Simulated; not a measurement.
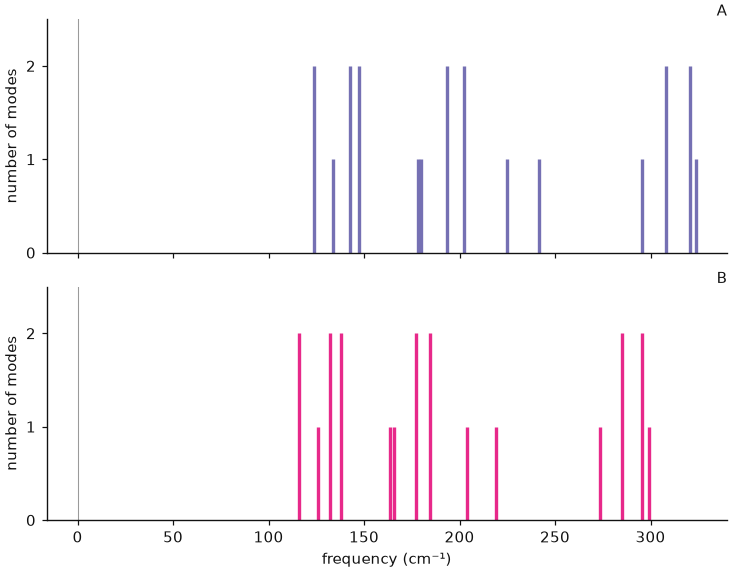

The figure compares two calculations of the zone-centre optical phonon frequencies (the three acoustic modes are left out). The first is for AlCu₃, space group P6_3/mmc (No. 194).

Cell as given: a = 5.109 Å, b = 5.109 Å, c = 4.149 Å, α = 90.00°, β = 90.00°, γ = 120.00°; 8 atoms.

How it was computed, with an electronic-structure code: harmonic phonon frequencies at the zone centre with atoms at rest in the given cell, without the long-range term of polar modes, the three translations left out, imaginary frequencies are negative; plane waves with PAW datasets, Γ-centred k mesh. Level: PBEsol, no spin polarisation.

- wave cutoff: 420 eV
- k mesh: 12×12×8
- occupations: Fermi–Dirac
- smearing width: 0.15 eV
- volume relative to the relaxed cell: 0.98
- phonon method: linear response

In the second, the cell is expanded by 4.1 % in volume, to 12.20 Å³/atom, with its shape relaxed.

### Which of A and B is the second calculation, and what did the change do?

B. The highest mode falls from 323.7 to 299.0 cm⁻¹ (−7.6 %) and the lowest optical mode falls from 123.7 to 115.7 cm⁻¹ (−6.5 %). The shift of the highest mode amounts to a Grüneisen parameter of 1.98.

For both, limits of the calculation: metal sensitive to the k mesh.

Of two timed runs behind this (PBEsol phonon), the shorter needed 14 min of wall time and the longer 19 min, on 2 threads of Intel Xeon 6975P-C (Granite Rapids). Launch command: `dft run input.yaml --threads 2 --pin off --max-ram 7168MiB --backend cpu --events-out ev --progress --plain --runs-dir out`. The hosts were shared, so the times are rough. The program was a development build.
